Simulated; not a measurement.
## Run report: Ir, geometry relaxation (part 2 of 2)

The same run, continued: Ir (slab, 12 atoms in the cell); DFT PBE+D3(BJ), scalar-relativistic, plane waves, PAW, no spin polarisation; cutoff 420 eV, 4×4×1 k-mesh, Gaussian smearing of 0.1 eV. The structure derives from an entry of the Crystallography Open Database. The input holds or restrains some coordinates. It belongs to a series of runs on one base structure; here: clean slab, lower planes held.

Geometry of the input (Å; fractional positions):
```
5.4313  0.0000  0.0000
-2.7157  4.7037  0.0000
0.0000  0.0000  20.4347
Ir 0.3333  0.1667  0.3915
Ir 0.3333  0.6667  0.3915
Ir 0.8333  0.1667  0.3915
Ir 0.8333  0.6667  0.3915
Ir 0.6667  0.3333  0.5000
Ir 0.6667  0.8333  0.5000
Ir 0.1667  0.3333  0.5000
Ir 0.1667  0.8333  0.5000
Ir 0.0000  0.5000  0.6085
Ir 0.0000  0.0000  0.6085
Ir 0.5000  0.5000  0.6085
Ir 0.5000  0.0000  0.6085
```

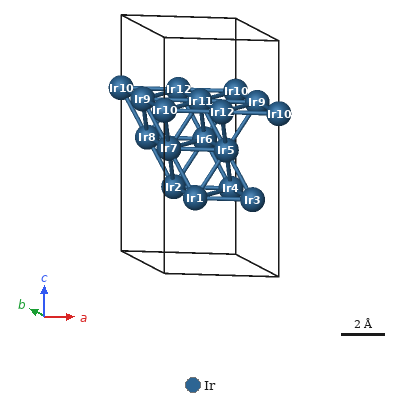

Fig. 1: The geometry at step 3 of the log (ball-and-stick view of the cell of the calculation, with the vacuum cut short, seen slightly off an axis; atoms are numbered from 1 in the order of the input).

```
WARN: The input density's exchange-correlation potential varies sharply where the density is thin. Do not read a vacuum level from v_tot or v_xc, or from such a field of the output density. On a cell that repeats whose density bears no net charge and no dipole along the vacuum's axis use v_es (v_loc + v_h of the components); under efield.dipole_correction with no amplitude use v_es + v_field, which holds any external_charges[].barrier, or the levels of the report's work_function block, which leave it out; under a non-zero efield.amplitude the vacuum is tilted and has no level; on a cell that repeats and bears such a dipole with no correction it is tilted too, and efield.dipole_correction with no amplitude gives each side of its ramp a level where efield: is served; in a cell that repeats whose density bears a net charge (total_charge, or a fill off its count) it is curved and has none; of a slab under crystal.periodic whose density bears no net charge use v_es, which has a level on each side, short of where the two are joined; of another it falls or rises all the way out and has none; of a slab beside external_charges read slab_vacuum_level instead, which it has where they leave it neutral. The grid or the basis barely resolves most such structure, and the values can differ between equally converged runs; as a rule a tighter scf.convergence.dr2_threshold does not remove it. Where the density itself ripples (under the LDA too) a higher basis.ecutwfc lessens it. The files hold the spikes' plane waves up to the density's cutoff. Files: v_tot and the like, and their columns of v_z.tsv (output.write_potential); v_xc and the like, and their columns of v_comp_z.tsv (output.write_potential_components); where files of the output density stand in their place, no point of their own thin density is over the threshold below, and this is of outcome.potential() and, of a run that writes arrays (npy), the arrays of these names. Measured: with its Gaussian average of σ = 0.25 Å subtracted twice, the exchange-correlation potential is over 0.1 eV at 8 of the grid points where the equally averaged density (valence and model cores) is under 1e-3 e/Å³, and 0.118 eV at the most among them, at an averaged density of 3.5e-7 e/Å³. See output.write_potential in the manual, Limitations
SCF converged after 8 iterations
Free energy (F): -143222.206289 eV
Harris-Foulkes:  -143222.206289 eV  (|F-HF|=2.22e-8)
Internal energy: -143222.094019 eV  (E = F + TS)
E sigma→0 (E₀):  -143222.150154 eV
Entropy (-TS):   -0.112270 eV (-9.356 meV/atom)
Fermi energy:    4.826551 eV
Dipole field:    D = 0.000027 V/Å  (p = 0.000078 e·Å, saw-weighted, corrected)
Work function:   Φ+ = 5.2971 eV   Φ− = 5.2976 eV
Levels:          The Fermi level and band energies are counted from a zero that moves with the ramp; work functions are not
--- Per-component energies (eV) ---
  E_band       = -5206.485993
  E_kinetic    = 7458.267167
  E_local      = -253052.656748  (includes V_loc(G=0)·N_el)
  E_nonlocal   = 877.130266
  E_hartree    = 122939.571154
  E_xc         = -3203.799410
  E_vxc        = -3584.748974  (∫ρ·V_xc dr)
  E_paw        = -110681.464228  (= ΣΔE_a)
  E_vpaw       = -2783.595264  (= ΣTr[D̂ρ^β])
  E_aug_tail   = 0.000672  (compensation charges beyond the density's cutoff)
  E_efield     = 0.000000  (sawtooth field / dipole correction)
  E_vefield    = 0.000237  (∫n·V_field dr)
  E_ewald      = 92446.668123
  E_disp       = -5.811014  (pairwise vdW)
  E_smearing   = -0.112270  (= −TS)
  E_closure    = -0.000000  (closes the sum)
  Σ components = -143222.206289   (vs F -143222.206289, Δ=0.00e0)
--- Forces (eV/Å), atoms counted from 1 ---
  atom   1  Ir    -0.00000000    -0.00000000    -0.00252399
  atom   2  Ir    -0.00000000    -0.00000000    -0.00252399
  atom   3  Ir    -0.00000000    -0.00000000    -0.00252399
  atom   4  Ir    -0.00000000    -0.00000000    -0.00252399
  atom   5  Ir     0.00000000     0.00000000    -0.00021631
  atom   6  Ir     0.00000000     0.00000000    -0.00021631
  atom   7  Ir     0.00000000     0.00000000    -0.00021631
  atom   8  Ir     0.00000000     0.00000000    -0.00021631
  atom   9  Ir     0.00000000     0.00000000     0.00274328
  atom  10  Ir     0.00000000     0.00000000     0.00274328
  atom  11  Ir     0.00000000     0.00000000     0.00274328
  atom  12  Ir     0.00000000     0.00000000     0.00274328
  max |Σ_I F_I| component: 1.19e-5 eV/Å
--- Band table (eV) ---
  k-point 0: bands = ["-88.1334", "-88.0883", "-88.0883", "-88.0883", "-87.6471", "-87.6454", "-87.6034", "-87.6034", "-87.6034", "-87.6032", "-87.6032", "-87.6032", "-45.3106", "-45.3106", "-45.3106", "-45.2396", "-45.1475", "-45.1475", "-45.1475", "-44.8484", "-44.8484", "-44.8484", "-44.8344", "-44.8344", "-44.8344", "-44.7434", "-44.7434", "-44.7434", "-44.6801", "-44.6801", "-44.4502", "-44.3996", "-44.3996", "-44.3996", "-44.3859", "-44.3859", "-44.3859", "-44.3692", "-44.3692", "-44.3692", "-44.3206", "-44.3195", "-44.3195", "-44.3195", "-44.2542", "-44.2542", "-44.2488", "-44.2488", "-5.4395", "-3.4067", "-3.0409", "-2.7164", "-2.7164", "-2.7164", "-2.4409", "-2.4409", "-2.4409", "-1.9082", "-1.9082", "-1.9082", "-1.5448", "-1.5448", "-1.5448", "0.0324", "0.0324", "0.0324", "0.7651", "0.7651", "0.7651", "0.9939", "1.0031", "1.0031", "1.2260", "1.4133", "1.4133", "1.4135", "1.4135", "1.4135", "1.8029", "1.8029", "2.0772", "2.0772", "2.0772", "3.5077", "3.5077", "3.5077", "3.5843", "3.5847", "3.5847", "3.5847", "3.6727", "3.6727", "4.4061", "4.4061", "5.0572", "5.1432", "5.1432", "5.1432", "5.3204", "5.3204", "5.3204", "5.5064", "5.5064", "5.7339", "5.7339", "5.7339", "5.8039", "5.8039", "5.8039", "6.2579", "6.2579", "6.2579", "6.3603", "6.3603", "6.3603", "7.9937", "7.9937", "7.9937", "8.3058", "8.3058", "8.3058", "9.7679", "10.1120"]
  k-point 1: bands = ["-88.1268", "-88.0949", "-88.0883", "-88.0883", "-87.6407", "-87.6392", "-87.6098", "-87.6094", "-87.6034", "-87.6034", "-87.6032", "-87.6032", "-45.2629", "-45.2629", "-45.2240", "-45.2186", "-45.1451", "-45.1339", "-45.1339", "-44.8928", "-44.8928", "-44.8121", "-44.7982", "-44.7982", "-44.7837", "-44.7634", "-44.7162", "-44.7162", "-44.7029", "-44.6939", "-44.4430", "-44.4430", "-44.4374", "-44.4374", "-44.4257", "-44.3785", "-44.3667", "-44.3660", "-44.3575", "-44.3575", "-44.3544", "-44.3380", "-44.3264", "-44.3239", "-44.3239", "-44.3071", "-44.2757", "-44.2691", "-4.8525", "-2.8232", "-2.7161", "-2.4746", "-2.2437", "-2.2437", "-2.2221", "-2.0638", "-2.0638", "-1.7245", "-1.6037", "-1.6037", "-1.2632", "-0.9602", "-0.9602", "0.0034", "0.0034", "0.1785", "0.3265", "0.6720", "0.8521", "0.8521", "0.9240", "0.9317", "1.0328", "1.0328", "1.4585", "1.5585", "1.5608", "1.6088", "1.7182", "1.7285", "1.8908", "1.8908", "2.2959", "2.6628", "2.7835", "2.7835", "2.7915", "3.2922", "3.2922", "3.3412", "3.4780", "3.4899", "3.4907", "3.4907", "3.6507", "3.8747", "4.4381", "4.6310", "4.6310", "4.6748", "4.8345", "4.8345", "4.8451", "5.2283", "5.2283", "5.2329", "5.2506", "5.4616", "5.5408", "5.5552", "5.7861", "5.8685", "5.8685", "7.5309", "7.5440", "7.5440", "8.2319", "8.2319", "8.2895", "9.8536", "9.8536", "10.1790", "10.6170"]
  k-point 2: bands = ["-88.1109", "-88.1109", "-88.0883", "-88.0883", "-87.6253", "-87.6253", "-87.6243", "-87.6243", "-87.6034", "-87.6034", "-87.6032", "-87.6032", "-45.1953", "-45.1953", "-45.1725", "-45.1725", "-45.1206", "-45.1206", "-45.0097", "-45.0097", "-44.9661", "-44.9661", "-44.7578", "-44.7578", "-44.7375", "-44.7375", "-44.6684", "-44.6684", "-44.5551", "-44.5551", "-44.5344", "-44.5344", "-44.5106", "-44.5106", "-44.4981", "-44.4981", "-44.3841", "-44.3841", "-44.3390", "-44.3390", "-44.3372", "-44.3372", "-44.3273", "-44.3273", "-44.3250", "-44.3250", "-44.3177", "-44.3177", "-3.4954", "-3.4954", "-1.9550", "-1.9550", "-1.5862", "-1.5862", "-1.5770", "-1.5770", "-1.4852", "-1.4852", "-0.8772", "-0.8772", "-0.5387", "-0.5387", "-0.3929", "-0.3929", "-0.0620", "-0.0620", "0.0103", "0.0103", "0.4342", "0.4342", "1.0123", "1.0123", "1.3131", "1.3131", "1.3837", "1.3837", "1.4765", "1.4765", "1.7180", "1.7180", "1.8168", "1.8168", "1.8308", "1.8308", "1.8446", "1.8446", "2.0054", "2.0054", "2.7312", "2.7312", "3.0594", "3.0594", "3.1925", "3.1925", "3.4304", "3.4304", "3.6319", "3.6319", "3.8403", "3.8403", "4.3089", "4.3089", "4.3381", "4.3381", "4.4748", "4.4748", "5.2145", "5.2145", "5.6071", "5.6071", "5.9117", "5.9117", "6.9600", "6.9600", "7.9222", "7.9222", "8.5857", "8.5857", "9.7061", "9.7061", "10.4288", "10.4288", "11.3468"]
  k-point 3: bands = ["-88.1156", "-88.0996", "-88.0996", "-88.0836", "-87.6298", "-87.6287", "-87.6143", "-87.6143", "-87.6138", "-87.6138", "-87.5989", "-87.5988", "-45.2013", "-45.1845", "-45.1457", "-45.1457", "-45.1289", "-45.1289", "-45.1091", "-45.0382", "-44.9342", "-44.8372", "-44.8372", "-44.7553", "-44.7386", "-44.6859", "-44.6720", "-44.6720", "-44.6217", "-44.6217", "-44.5779", "-44.5542", "-44.4841", "-44.4691", "-44.3950", "-44.3950", "-44.3936", "-44.3903", "-44.3903", "-44.3596", "-44.3596", "-44.3426", "-44.3298", "-44.3295", "-44.3282", "-44.3282", "-44.3190", "-44.3088", "-3.8304", "-2.5446", "-2.5446", "-1.9279", "-1.6889", "-1.6889", "-1.5584", "-1.5446", "-1.3022", "-1.2527", "-1.2527", "-0.8541", "-0.6546", "-0.4851", "-0.4851", "-0.3153", "-0.0873", "-0.0873", "0.1383", "0.1548", "0.5112", "0.5435", "0.5496", "0.5496", "1.1397", "1.1733", "1.1733", "1.2602", "1.3359", "1.4363", "1.4363", "1.6228", "1.6851", "1.6851", "2.0262", "2.1125", "2.2270", "2.2270", "2.2849", "2.2929", "2.5108", "2.9457", "3.0780", "3.1124", "3.1124", "3.3845", "3.4165", "3.4165", "3.4519", "3.8668", "4.1215", "4.2479", "4.2479", "4.8082", "4.8449", "4.9514", "5.0119", "5.0119", "5.1920", "5.3088", "5.3088", "5.4848", "5.6396", "5.6396", "5.6589", "5.6589", "6.7222", "8.0944", "8.0944", "9.2095", "10.1003", "10.1722", "10.9702", "11.2020", "11.2020"]
--- Relaxed structure (4 steps of the walk, 3 accepted, 0 SCFs on fresh bases) ---
  F+E_penalty+E_count = -143222.20628915 eV   max|allowed force component| = 2.743e-3 eV/Å
  atoms:
    - { symbol: Ir, position: [0.3333333333333334, 0.16666666666666666, 0.39149189110000004] }
    - { symbol: Ir, position: [0.33333333333333337, 0.6666666666666666, 0.39149189110000004] }
    - { symbol: Ir, position: [0.8333333333333335, 0.16666666666666666, 0.39149189110000004] }
    - { symbol: Ir, position: [0.8333333333333335, 0.6666666666666666, 0.39149189110000004] }
    - { symbol: Ir, position: [0.6666666666666666, 0.33333333333333337, 0.49788322141524594] }
    - { symbol: Ir, position: [0.6666666666666667, 0.8333333333333335, 0.49788322141524594] }
    - { symbol: Ir, position: [0.16666666666666666, 0.33333333333333337, 0.49788322141524594] }
    - { symbol: Ir, position: [0.16666666666666669, 0.8333333333333335, 0.49788322141524594] }
    - { symbol: Ir, position: [5.551115123125783e-17, 0.5000000000000001, 0.604273457580388] }
    - { symbol: Ir, position: [4.5575344470385546e-34, 6.278290328694408e-34, 0.604273457580388] }
    - { symbol: Ir, position: [0.5, 0.5000000000000001, 0.604273457580388] }
    - { symbol: Ir, position: [0.5, 6.483017187238791e-34, 0.604273457580388] }
```

Trajectory as extended XYZ (Å, eV, eV/Å), 4 frames, from step=1 to step=4:
```
12
Lattice="5.4313 0.0000 0.0000 -2.7157 4.7037 0.0000 0.0000 0.0000 20.4347" Properties=species:S:1:pos:R:3:forces:R:3 step=1 energy=-143222.12240
Ir    1.3578    0.7839    8.0000    0.0000   0.0000   0.4807
Ir    0.0000    3.1358    8.0000    0.0000   0.0000   0.4807
Ir    4.0735    0.7839    8.0000    0.0000   0.0000   0.4807
Ir    2.7157    3.1358    8.0000    0.0000   0.0000   0.4807
Ir    2.7157    1.5679   10.2173    0.0000   0.0000  -0.0002
Ir    1.3578    3.9197   10.2173    0.0000   0.0000  -0.0002
Ir    0.0000    1.5679   10.2173    0.0000   0.0000  -0.0002
Ir   -1.3578    3.9197   10.2173    0.0000   0.0000  -0.0002
Ir   -1.3578    2.3518   12.4347    0.0000   0.0000  -0.4804
Ir    0.0000    0.0000   12.4347    0.0000   0.0000  -0.4804
Ir    1.3578    2.3518   12.4347    0.0000   0.0000  -0.4804
Ir    2.7157    0.0000   12.4347    0.0000   0.0000  -0.4804
12
Lattice="5.4313 0.0000 0.0000 -2.7157 4.7037 0.0000 0.0000 0.0000 20.4347" Properties=species:S:1:pos:R:3:forces:R:3 step=2 energy=-143222.05748 accepted=F
Ir    1.3578    0.7839    8.0000    0.0000   0.0000  -0.6797
Ir    0.0000    3.1358    8.0000    0.0000   0.0000  -0.6797
Ir    4.0735    0.7839    8.0000    0.0000   0.0000  -0.6797
Ir    2.7157    3.1358    8.0000    0.0000   0.0000  -0.6797
Ir    2.7157    1.5679   10.1230    0.0000   0.0000  -0.0650
Ir    1.3578    3.9197   10.1230    0.0000   0.0000  -0.0650
Ir    0.0000    1.5679   10.1230    0.0000   0.0000  -0.0650
Ir   -1.3578    3.9197   10.1230    0.0000   0.0000  -0.0650
Ir   -1.3578    2.3518   12.2398    0.0000   0.0000   0.7448
Ir    0.0000    0.0000   12.2398    0.0000   0.0000   0.7448
Ir    1.3578    2.3518   12.2398    0.0000   0.0000   0.7448
Ir    2.7157    0.0000   12.2398    0.0000   0.0000   0.7448
12
Lattice="5.4313 0.0000 0.0000 -2.7157 4.7037 0.0000 0.0000 0.0000 20.4347" Properties=species:S:1:pos:R:3:forces:R:3 step=3 energy=-143222.20516
Ir    1.3578    0.7839    8.0000    0.0000   0.0000  -0.0511
Ir    0.0000    3.1358    8.0000    0.0000   0.0000  -0.0511
Ir    4.0735    0.7839    8.0000    0.0000   0.0000  -0.0511
Ir    2.7157    3.1358    8.0000    0.0000   0.0000  -0.0511
Ir    2.7157    1.5679   10.1701    0.0000   0.0000  -0.0125
Ir    1.3578    3.9197   10.1701    0.0000   0.0000  -0.0125
Ir    0.0000    1.5679   10.1701    0.0000   0.0000  -0.0125
Ir   -1.3578    3.9197   10.1701    0.0000   0.0000  -0.0125
Ir   -1.3578    2.3518   12.3388    0.0000   0.0000   0.0635
Ir    0.0000    0.0000   12.3388    0.0000   0.0000   0.0635
Ir    1.3578    2.3518   12.3388    0.0000   0.0000   0.0635
Ir    2.7157    0.0000   12.3388    0.0000   0.0000   0.0635
12
Lattice="5.4313 0.0000 0.0000 -2.7157 4.7037 0.0000 0.0000 0.0000 20.4347" Properties=species:S:1:pos:R:3:forces:R:3 step=4 energy=-143222.20629
Ir    1.3578    0.7839    8.0000    0.0000   0.0000  -0.0025
Ir    0.0000    3.1358    8.0000    0.0000   0.0000  -0.0025
Ir    4.0735    0.7839    8.0000    0.0000   0.0000  -0.0025
Ir    2.7157    3.1358    8.0000    0.0000   0.0000  -0.0025
Ir    2.7157    1.5679   10.1741    0.0000   0.0000  -0.0002
Ir    1.3578    3.9197   10.1741    0.0000   0.0000  -0.0002
Ir    0.0000    1.5679   10.1741    0.0000   0.0000  -0.0002
Ir   -1.3578    3.9197   10.1741    0.0000   0.0000  -0.0002
Ir   -1.3578    2.3518   12.3481    0.0000   0.0000   0.0027
Ir    0.0000    0.0000   12.3481    0.0000   0.0000   0.0027
Ir    1.3578    2.3518   12.3481    0.0000   0.0000   0.0027
Ir    2.7157    0.0000   12.3481    0.0000   0.0000   0.0027
```

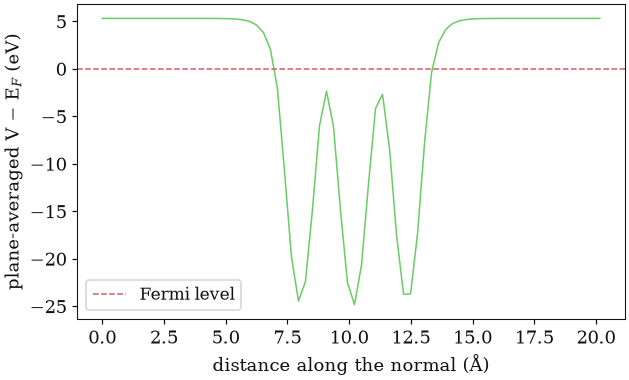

Fig. 2: Plane average of the electrostatic potential energy of an electron across the cell, from the Fermi level. The vacuum level lies 5.30 eV above the Fermi level.

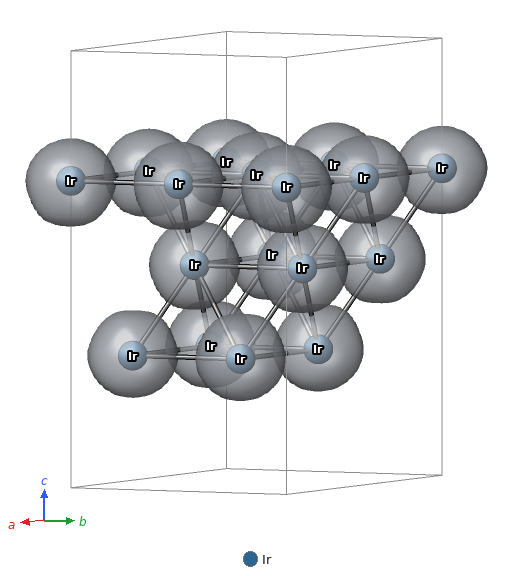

Fig. 3: Isosurface of the valence electron density at 0.6 e/Å³ (grey), seen at an oblique angle. Sticks mark near contacts. At this value the density breaks into separate islands; it holds about 80 % of the electrons treated as valence (semicore included). It is pinched off along the Ir–Ir (2.68 Å) contacts. On the grid the lowest density along these lines, outside the cores, is 0.48 e/Å³ (Ir–Ir, 2.68 Å). In a PAW calculation such maps are meaningful between the atoms, not at the nuclei.

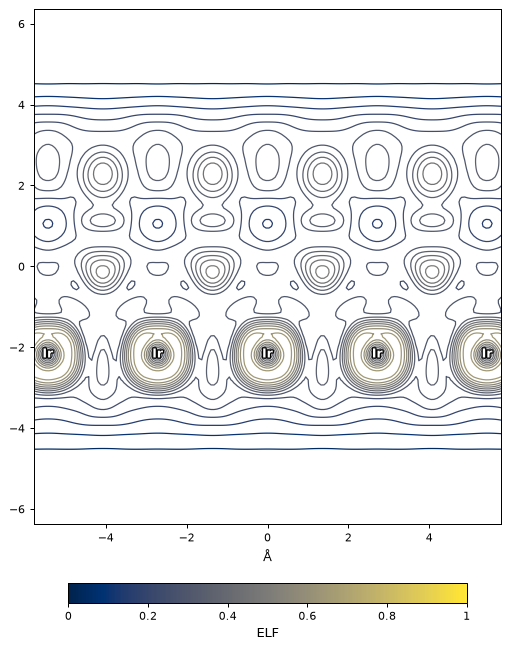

Fig. 4: ELF on the (100) plane of the calculation cell, a cut from vacuum to vacuum. The section cuts through Ir sites. The strong features right at Ir lie inside the PAW spheres (semicore, d or f shells) and say nothing about bonding.

Summary:

- outcome: converged under the restraints of the input
- electrons treated: 204
- free energy: −143222.2063 eV
- work function, top face: 5.30 eV
- work function, bottom face: 5.30 eV
- Fermi energy: 4.827 eV
- gap on the k-point mesh: none (metallic)
- final volume: 522.04 Å³
- work function (upper face): 5.30 eV
- largest force (length of the vector) at the end, held atoms and coordinates included: 0.003 eV/Å
- wall time: 29 s (CPU time 90 s)
- peak memory: 1.2 GiB

Remarks:

The program warns: the exchange-correlation potential is rough where the density is thin. Spin–orbit coupling is left out, which matters for Ir.

Hardware: 4 threads of Intel Xeon Platinum 8488C (Sapphire Rapids). The host was shared, and the program was a development build.
